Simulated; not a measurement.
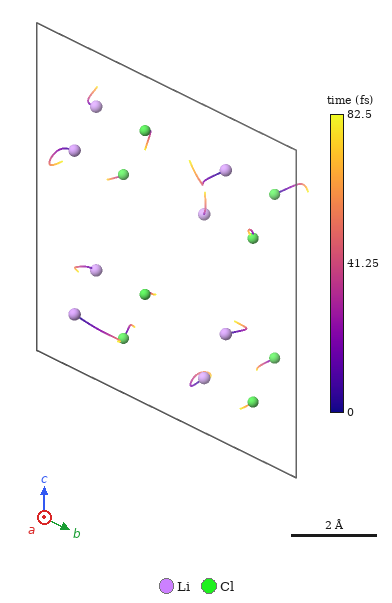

Molecular dynamics of a 16-atom cell of LiCl (set up in P6_3mc), 82 fs long. Lines trace each atom's path, coloured by time; spheres stand at the starting positions. Seen along the a axis in the reduced simulation cell.

Computed with an electronic-structure code, DFT PBE, scalar-relativistic, plane waves, PAW. Run with plane-wave cutoff 420 eV; k-point mesh 2 × 2 × 2; Fermi-Dirac smearing 0.155 eV; volume 1.06 times that of the reference cell; constant energy (NVE); velocities drawn for 1800 K; time step 1.5 fs.

Question: How do the atoms move?

Answer: Root-mean-square distances from the starting positions over the second half, with the common drift of all atoms taken out: Li 0.79 Å, Cl 0.50 Å. The run lasts only 82 fs, too short to tell vibration from diffusion.

Cost: 69 s on 4 threads of Arm Neoverse V2 (shared host), peak memory 0.71 GiB.
